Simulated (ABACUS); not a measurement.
**Run report: GaN, geometry relaxation (part 3 of 3)**

GaN (2 atoms in the cell); Kohn-Sham DFT of a periodic cell, PBEsol, PseudoDojo NC SR 0.4.1 PBEsol standard, no spin polarisation (ABACUS 3.10.1); cutoff 1142.88 eV, 8×8×8 k-mesh, fermi-dirac of 0.05 eV. The structure derives from a Materials Project entry.

Geometry of the input (Å; fractional positions):
```
-2.2535  0.0000  2.2535
0.0000  2.2535  2.2535
-2.2535  2.2535  0.0000
Ga 0.0000  0.0000  0.0000
N  0.7500  0.7500  0.7500
```

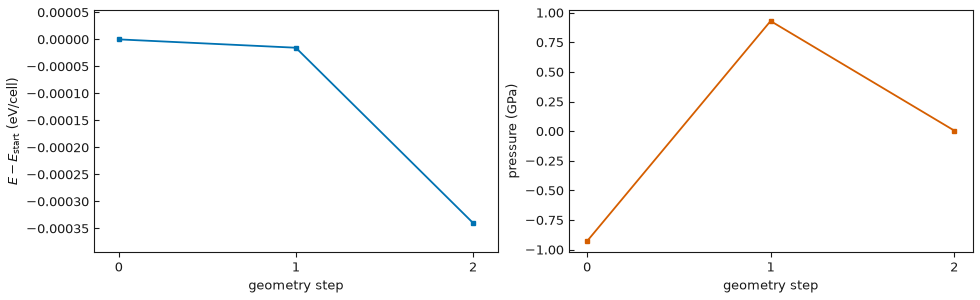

*Progress of the relaxation, step by step (steps are counted from 0).*

No atom moves by more than 0.005 Å relative to the cell. The volume changes by −0.5 %, with a = b = c 4.507 → 4.499 Å (−0.2 %). The space group stays F-43m (No. 216). After 2 geometry steps the energy has fallen by 0.3 meV per cell of the calculation. All forces vanish by symmetry, so only the cell relaxes. The pressure goes from −0.93 to 0.01 GPa.

The command was `OMP_NUM_THREADS=1 mpirun -np 4 abacus > log`.
